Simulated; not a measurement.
# Run report: Si$_{12}$C$_{13}$O, single-point calculation (part 2 of 2)

The same run, continued: Si$_{12}$C$_{13}$O (slab, 26 atoms in the cell); DFT PBE, scalar-relativistic, plane waves, PAW, PAW set soft_1, no spin polarisation; cutoff 420 eV, 6×6×1 k-mesh, Gaussian smearing of 0.05 eV. The structure derives from an entry of the Crystallography Open Database.

```
WARN: The output density's exchange-correlation potential varies sharply where the density is thin. Do not read a vacuum level from v_tot or v_xc, or from such a field of the output density. On a cell that repeats whose density bears no net charge and no dipole along the vacuum's axis use v_es (v_loc + v_h of the components); under efield.dipole_correction with no amplitude use v_es + v_field, which holds any external_charges[].barrier, or the levels of the report's work_function block, which leave it out; under a non-zero efield.amplitude the vacuum is tilted and has no level; on a cell that repeats and bears such a dipole with no correction it is tilted too, and efield.dipole_correction with no amplitude gives each side of its ramp a level where efield: is served; in a cell that repeats whose density bears a net charge (total_charge, or a fill off its count) it is curved and has none; of a slab under crystal.periodic whose density bears no net charge use v_es, which has a level on each side, short of where the two are joined; of another it falls or rises all the way out and has none; of a slab beside external_charges read slab_vacuum_level instead, which it has where they leave it neutral. The grid or the basis barely resolves most such structure, and the values can differ between equally converged runs; as a rule a tighter scf.convergence.dr2_threshold does not remove it. Where the density itself ripples (under the LDA too) a higher basis.ecutwfc lessens it. The files hold the spikes' plane waves up to the density's cutoff. Files: v_tot_of_output_density and the like, and their columns of v_z.tsv (output.write_potential); v_xc_of_output_density and the like, and their columns of v_comp_z.tsv (output.write_potential_components). Measured: with its Gaussian average of σ = 0.25 Å subtracted twice, the exchange-correlation potential is over 0.1 eV at 1 of the grid points where the equally averaged density (valence and model cores) is under 1e-3 e/Å³, and 0.102 eV at the most among them, at an averaged density of 2.9e-8 e/Å³. The input density's (outcome.potential() and, of a run that writes arrays, v_tot and v_xc) is over 0.1 eV, so measured, at 3 points of its own thin density, 0.138 eV at the most. See output.write_potential in the manual, Limitations
SCF converged after 28 iterations
an eigenvalue changed by more than its tolerance at an iteration that met the thresholds in force, so the SCF went on 2 times, its first undamped step at iteration 24: the last check found none over its tolerance
Free energy (F): -11440.497783 eV
Harris-Foulkes:  -11440.497783 eV  (|F-HF|=8.53e-8)
Internal energy: -11440.472285 eV  (E = F + TS)
E sigma→0 (E₀):  -11440.485034 eV
Entropy (-TS):   -0.025498 eV (-0.981 meV/atom)
Fermi energy:    -0.033213 eV
Dipole field:    D = 0.101302 V/Å  (p = 0.439151 e·Å, saw-weighted, corrected)
Work function:   Φ+ = 4.1831 eV   Φ− = 6.5752 eV
Levels:          The Fermi level and band energies are counted from a zero that moves with the ramp; work functions are not
--- Per-component energies (eV) ---
  E_band       = -748.068911
  E_kinetic    = 1835.905667
  E_local      = -54297.540271  (includes V_loc(G=0)·N_el)
  E_nonlocal   = 630.345589
  E_hartree    = 26339.129197
  E_xc         = -1374.660950
  E_vxc        = -1437.063556  (∫ρ·V_xc dr)
  E_paw        = -7600.628622  (= ΣΔE_a)
  E_vpaw       = -161.810334  (= ΣTr[D̂ρ^β])
  E_aug_tail   = 0.001427  (compensation charges beyond the density's cutoff)
  E_efield     = 0.022243  (sawtooth field / dipole correction)
  E_vefield    = 3.846266  (∫n·V_field dr)
  E_ewald      = 23026.953433
  E_smearing   = -0.025498  (= −TS)
  E_closure    = -0.000000  (closes the sum)
  Σ components = -11440.497783   (vs F -11440.497783, Δ=0.00e0)
--- Forces (eV/Å), atoms counted from 1 ---
  atom   1  C     -0.02385364    -0.04048749     2.52250641
  atom   2  C     -0.06464095    -0.01517290     2.50017782
  atom   3  C      0.02908175    -0.00120161     2.58448166
  atom   4  C      0.01477764     0.04912405     2.56381325
  atom   5  Si    -0.05462024     0.10619173    -3.47154137
  atom   6  Si     0.03896136    -0.07982552    -3.58323577
  atom   7  Si     0.05407264     0.03636247    -3.48053354
  atom   8  Si    -0.04524441    -0.02481255    -3.60399058
  atom   9  C      0.14242878    -0.05512096     0.77709096
  atom  10  C      0.00965417     0.15390072     0.95959702
  atom  11  C     -0.04925047    -0.08823001     1.21748508
  atom  12  C     -0.01117234     0.01937900     1.04975907
  atom  13  Si    -0.13898520     0.03733743    -0.28527520
  atom  14  Si    -0.14814299    -0.34968125     0.35052555
  atom  15  Si     0.13264202     0.21055034     0.25978974
  atom  16  Si     0.17095242    -0.23530314     0.29526797
  atom  17  C     -0.27124895    -0.02508603     0.62223312
  atom  18  C     -2.56959875    -1.75115080    -2.69299595
  atom  19  C      0.44250310     1.87401329    -2.05342808
  atom  20  C      1.91010373    -0.98299151    -2.73349244
  atom  21  Si     1.98949195     0.85493715    -1.07116293
  atom  22  Si     0.31178268     0.14488701    -0.58924520
  atom  23  Si    -0.65594136    -0.11307151    -0.20331692
  atom  24  Si    -0.60853455    -2.09031948    -1.90232185
  atom  25  C     -6.88087813    -0.12188826    -0.15703904
  atom  26  O      6.27565153     2.48763456    10.12483092
  max |Σ_I F_I| component: 2.53e-5 eV/Å
--- Band table (eV; the first three rows and the last of 20) ---
  k-point 0: bands = ["-25.4427", "-16.7357", "-15.2636", "-13.8987", "-13.7900", "-13.6007", "-12.7605", "-12.5855", "-12.5180", "-12.4357", "-11.7622", "-10.7347", "-10.3928", "-10.2593", "-10.2109", "-9.8854", "-9.2789", "-9.2549", "-8.9368", "-8.6369", "-8.3619", "-7.7990", "-7.6942", "-7.3326", "-7.2300", "-7.1096", "-5.3773", "-5.0838", "-4.8591", "-4.7625", "-4.7317", "-4.5871", "-4.1854", "-3.9230", "-3.7207", "-3.6500", "-3.6186", "-3.5155", "-3.4037", "-2.9837", "-2.8911", "-2.3467", "-1.9496", "-1.9439", "-1.4807", "-1.4794", "-1.4699", "-1.1025", "-0.8168", "-0.3886", "-0.1517", "-0.1103", "0.0058", "0.0502", "0.0513", "0.1711", "0.3701", "0.9606", "1.6756", "1.9106", "2.0279", "2.2051", "2.7243", "2.7504", "3.7193", "3.8769", "3.9436", "4.0680", "4.2647", "4.7666", "5.0944", "5.1427", "5.2892", "5.3288", "5.9064", "6.0618", "6.1127", "6.1195", "6.2225"]
  k-point 1: bands = ["-25.4424", "-16.6353", "-15.1726", "-14.3136", "-13.8344", "-13.6207", "-12.8558", "-12.6611", "-12.5481", "-12.4809", "-11.5826", "-10.6411", "-10.4278", "-10.2693", "-10.1322", "-9.6937", "-9.2221", "-9.0837", "-8.8584", "-8.5257", "-8.2692", "-7.7768", "-7.5703", "-7.0665", "-6.9669", "-6.6789", "-5.6230", "-5.2711", "-5.0829", "-5.0427", "-4.8093", "-4.6607", "-4.3566", "-4.0945", "-3.9889", "-3.7320", "-3.6022", "-3.5245", "-3.4732", "-3.2888", "-3.0932", "-2.5365", "-2.0907", "-1.9503", "-1.8945", "-1.8605", "-1.3952", "-0.9884", "-0.8178", "-0.4890", "-0.3251", "-0.1420", "-0.0784", "-0.0409", "0.0337", "0.3733", "0.5192", "1.2102", "1.7029", "2.1432", "2.2765", "2.4919", "3.0152", "3.2151", "4.0157", "4.0687", "4.1807", "4.2886", "4.4504", "5.0123", "5.1259", "5.2603", "5.4572", "5.5135", "5.7673", "5.9387", "6.0936", "6.2790", "6.2891"]
  k-point 2: bands = ["-25.4419", "-16.3505", "-15.1359", "-14.7214", "-13.9593", "-13.8052", "-13.4528", "-12.6008", "-12.5410", "-12.3169", "-11.2340", "-11.0345", "-10.3171", "-10.2043", "-10.0682", "-9.5871", "-8.8246", "-8.6677", "-8.4091", "-8.0716", "-7.8949", "-7.6973", "-7.1562", "-6.6493", "-6.5856", "-6.3366", "-6.0854", "-5.7488", "-5.3226", "-5.0790", "-4.9707", "-4.8923", "-4.7701", "-4.5470", "-4.4643", "-4.1137", "-3.8352", "-3.6698", "-3.5962", "-3.4846", "-3.2971", "-3.2026", "-2.6348", "-2.5605", "-2.4424", "-1.7592", "-1.2695", "-1.1575", "-0.7251", "-0.5860", "-0.4072", "-0.2202", "-0.1300", "-0.0154", "0.0647", "0.3457", "0.7536", "1.2553", "2.0157", "2.5327", "3.0096", "3.1209", "3.6673", "4.0080", "4.0720", "4.4353", "4.5853", "4.6885", "4.7869", "5.1237", "5.2325", "5.5669", "5.6217", "5.7485", "5.9899", "6.0434", "6.1205", "6.3748", "6.4246"]
  k-point 19: bands = ["-25.4417", "-16.0824", "-15.4672", "-14.3994", "-14.1408", "-14.0658", "-13.7103", "-12.6706", "-12.5310", "-11.8187", "-11.7585", "-10.7326", "-10.2913", "-10.1793", "-10.0377", "-9.8027", "-8.6051", "-8.2709", "-8.0606", "-7.9523", "-7.6900", "-7.2891", "-6.9519", "-6.5368", "-6.4024", "-6.3732", "-6.1963", "-6.0292", "-5.3392", "-5.3031", "-5.2384", "-5.1580", "-4.8589", "-4.6610", "-4.5169", "-4.1463", "-4.0117", "-3.8979", "-3.7645", "-3.7269", "-3.0584", "-2.9879", "-2.9044", "-2.8710", "-2.8331", "-2.8173", "-1.2367", "-0.8236", "-0.7926", "-0.4478", "-0.3350", "-0.2451", "-0.0571", "0.0711", "0.1416", "0.2410", "0.8682", "1.3136", "2.0804", "3.0817", "3.2476", "3.4556", "3.7311", "3.8261", "4.3134", "4.5780", "4.7582", "4.9014", "5.0280", "5.0569", "5.4484", "5.5423", "5.7644", "5.7844", "5.8789", "6.2234", "6.3375", "6.3739", "6.8072"]
```

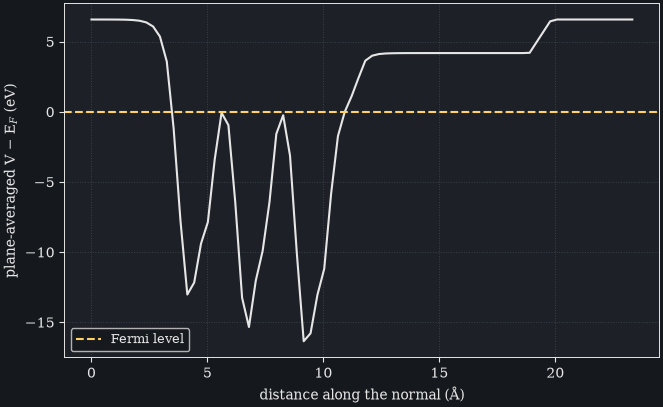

*Plane average of the electrostatic potential energy of an electron across the cell, from the Fermi level.*

The vacuum level lies 4.18 eV above the Fermi level on the upper side and 6.58 eV on the lower.

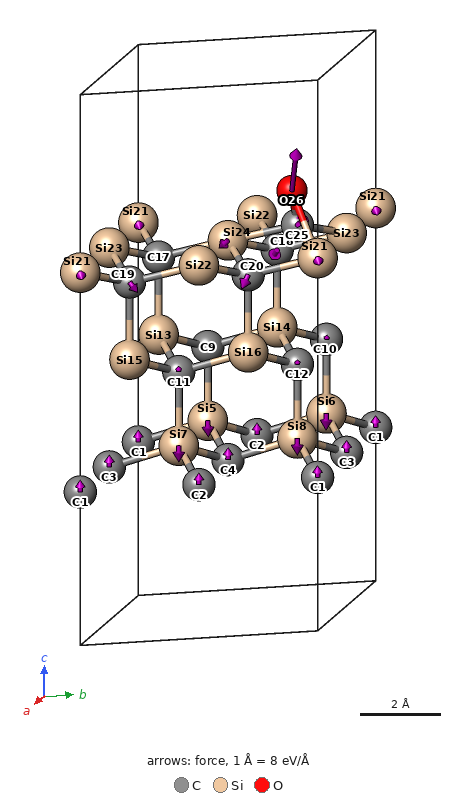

*Forces on the atoms as pink arrows (ball-and-stick view of the cell of the calculation, with the vacuum cut short, seen slightly off an axis; atoms are numbered from 1 in the order of the input); the smallest are left out.*

The largest act on O26 (12.17 eV/Å); C25 (6.88 eV/Å); C18 (4.11 eV/Å). The geometry is not a stationary point of this energy.

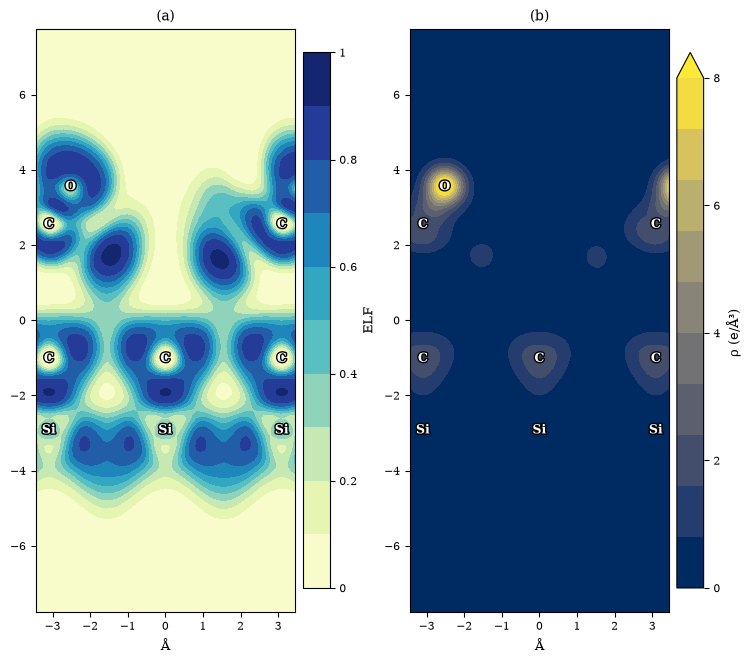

*(a) ELF; (b) valence pseudo-density on the (010) plane of the calculation cell, a cut from vacuum to vacuum.*

The section cuts through Si, C and O sites. C–O (1.16 Å): ρ at the midpoint is about 3.8 e/Å³; the ELF peaks at about 0.85 between the atoms (inside overlapping PAW spheres, so only a guide) (a multiple bond by its length, whose ELF region spreads away from the axis). The density dies away to nearly zero in the vacuum. The fields are those of the smooth PAW valence density.

The PBE single point behind this (26 atoms in its input) took 3.6 min (wall time) on 2 threads of Arm Neoverse V2, with a peak memory of 1.7 GiB. Command: `dft run input.yaml --threads 2 --pin off --max-ram 6144MiB --backend cpu --events-out ev --progress --plain --runs-dir out`. The host was shared, and the program was a development build.
